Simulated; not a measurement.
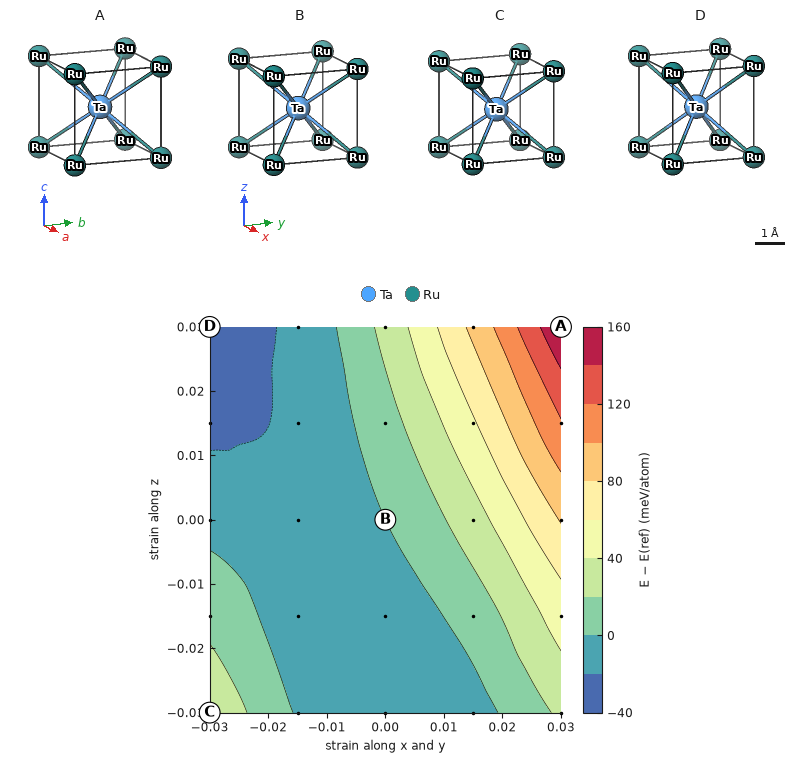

Crystalline TaRu (Pm-3m): the cell is strained equally along x and y and separately along z, with the atoms kept at their fractional coordinates. x, y and z are the Cartesian axes of the input. The map is interpolated between the computed points (dots). The lettered frames are marked on it. The picture is a ball-and-stick view of the cell of the calculation, seen slightly off an axis.

Level of theory: DFT r2SCAN, scalar-relativistic, plane waves, PAW. Settings: plane-wave cutoff 500 eV; k-point mesh 16 × 16 × 16; occupations gaussian; smearing width 0.15 eV; no spin polarisation. Energies (free energies at the smearing named) are counted from the cell as listed in its source, which wasn't relaxed.

### Where is the lowest point of the map, and what else does it tell?

In pairs of (strain along x and y; strain along z): the lowest computed point lies at (−0.030, 0.030) (−33.7 meV/atom), the highest at (0.030, 0.030) (157.8 meV/atom). It lies on the edge of the grid, so the true minimum may be outside the range scanned. The pressure runs from −24.6 GPa at (0.030, 0.030) to 18.6 GPa at (−0.030, −0.030). The frames lie at A (0.030, 0.030): 157.8 meV/atom, B (0.000, 0.000): 0.0 meV/atom, C (−0.030, −0.030): 39.2 meV/atom, D (−0.030, 0.030): −33.7 meV/atom.

The computed points:

Rows: strain along x and y; columns: strain along z; values in meV/atom.

|  | −0.030 | −0.015 | 0.000 | 0.015 | 0.030 |
| --- | --- | --- | --- | --- | --- |
| −0.030 | 39.2 | 14.4 | −6.8 | −23.2 | −33.7 |
| −0.015 | −1.1 | −8.8 | −13.8 | −16.2 | −14.8 |
| 0.000 | −16.7 | −10.5 | 0.0 | 12.2 | 26.2 |
| 0.015 | −7.9 | 8.9 | 31.8 | 57.8 | 84.9 |
| 0.030 | 23.5 | 49.0 | 81.3 | 118.5 | 157.8 |

Run times: 25 of the runs behind this (r2SCAN single point; inputs of 2 atoms) took 6.6 to 43 s of wall time each (median 28 s), on one thread of Arm Neoverse V1 or Intel Xeon Platinum 8488C (Sapphire Rapids). Launch command: `dft run input.yaml --threads 1 --pin off --max-ram 2560MiB --backend cpu --events-out ev --progress --plain --runs-dir out`. The hosts were shared, so the times are rough. The program was a development build.
